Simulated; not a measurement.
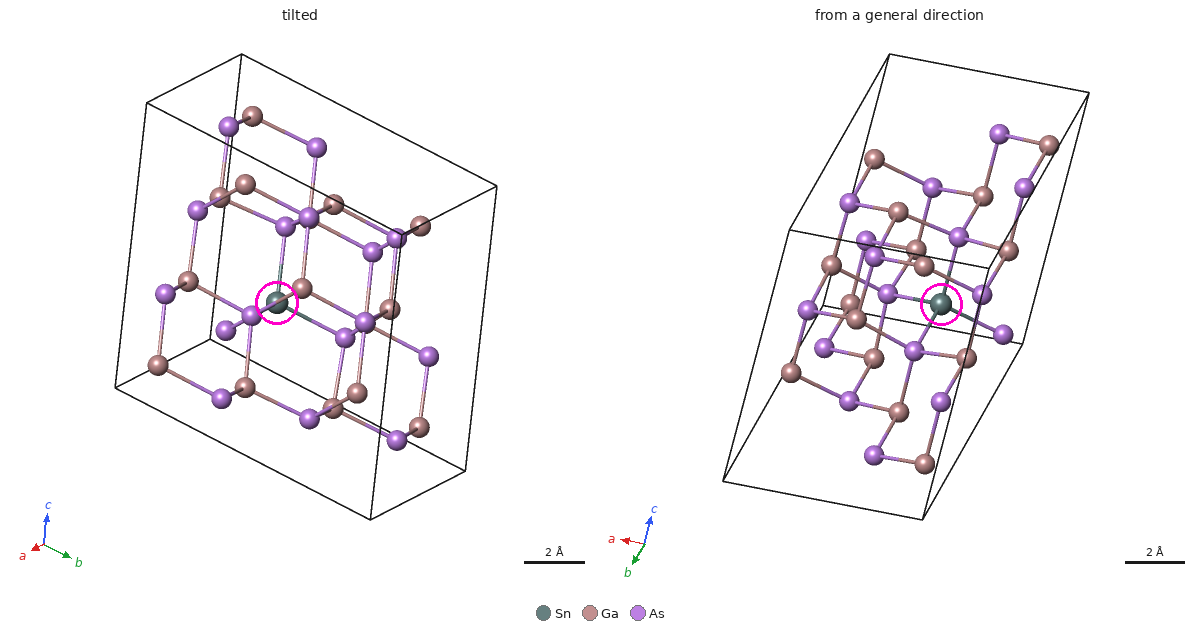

The figure gives a ball-and-stick picture of the atoms, viewed slightly off an axis and from a general direction. One supercell is framed, with atoms on its boundary repeated. The host is GaAs, in a cell of 32 sites, and the cell is neutral. A ring marks the defect's site.

Describe the defect.

Answer. Tin on a gallium site (a substitutional impurity). It is bonded to four As in a tetrahedral arrangement at about 2.6 Å.

Level of theory and settings: unnamed code, DFT PBEsol, scalar-relativistic, plane waves, PAW, plane waves to 420 eV, a 3×3×3 mesh of k-points, Gaussian smearing of 0.02 eV, collinear spins.

Does the defective cell carry a moment?

Answer. No net moment in this solution.

The atoms were relaxed in the host's cell with DFT PBEsol, scalar-relativistic, plane waves, PAW.

The PBEsol relaxation behind this (32 atoms in its input) took 23 min (wall time) on 4 threads of Intel Xeon at 2.7 GHz, with a peak memory of 6.1 GiB. The machine was shared, so the time is rough. The program was a development build.
